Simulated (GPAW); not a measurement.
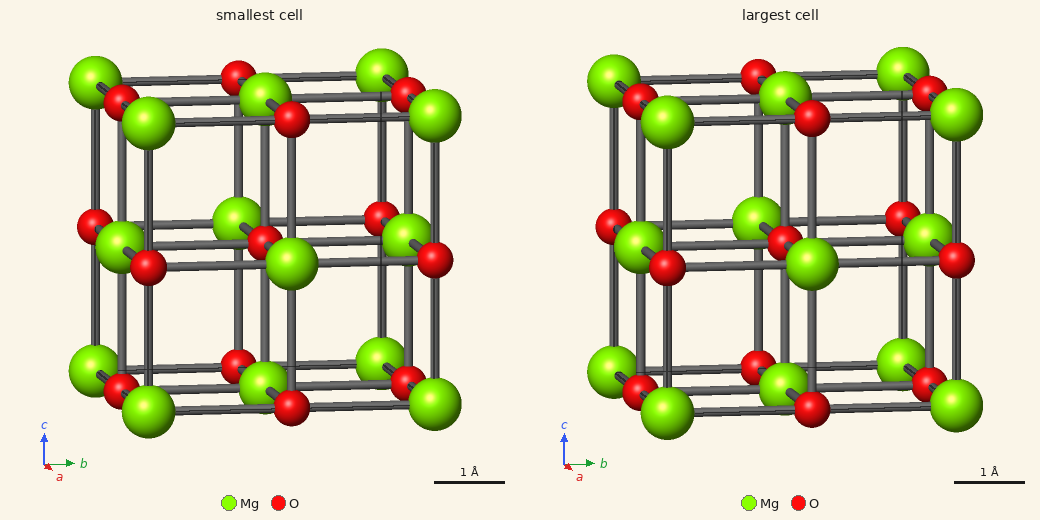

MgO, rock salt (NaCl type), space group Fm-3m (No. 225), relaxed (cell and atoms, zero pressure) with five choices of dispersion term on top of PBEsol; the smallest and the largest of the relaxed conventional cells are drawn to one scale (sticks follow a distance rule). The start was a structure listed in the Materials Project.

Alike in all runs: GPAW 26.7.0; functional PBEsol; potentials PAW data sets generated in the run's folder for this functional; cutoff 800 eV; k mesh 11 × 11 × 11 on the run's cell of 2 atoms; occupations fermi-dirac, width 0.05 eV; no spin polarisation; no spin-orbit coupling.

```tsv
level	volume (Å³/atom)	a (Å)	gap (eV)
D3	9.22	4.194	4.78
D3(BJ)	9.15	4.183	4.86
D3(BJ)-ATM	9.20	4.190	4.81
D4	?	?	?
none	9.40	4.220	4.60
```

> Fill in the row of D4.

Volume 9.30 Å³/atom; a 4.205 Å; gap 4.70 eV. That is between D3 and none in volume.

> Order the levels by the relaxed volume, smallest first.

D3(BJ) (9.15 Å³/atom), D3(BJ)-ATM (9.20 Å³/atom), D3 (9.22 Å³/atom), D4 (9.30 Å³/atom), none (9.40 Å³/atom). Rows within a few tenths of a per cent can't be told apart.

Gaps are the least found among the computed k-points; where the band edges lie elsewhere, the true gap is smaller, at times by an eV.

Caveat: the grids may change between steps.

Run times: 5 timed runs behind this (inputs of 2 atoms) took 18 to 87 s of wall time each (median 40 s), on one thread of Arm Neoverse V1. For example: PBEsol+D3 cell relaxation, 18 s; PBEsol+D3(BJ) cell relaxation, 38 s; PBEsol cell relaxation, 40 s; PBEsol+D4 cell relaxation, 87 s. The times give a sense of scale, and aren't a controlled comparison. The hosts were shared with other jobs.
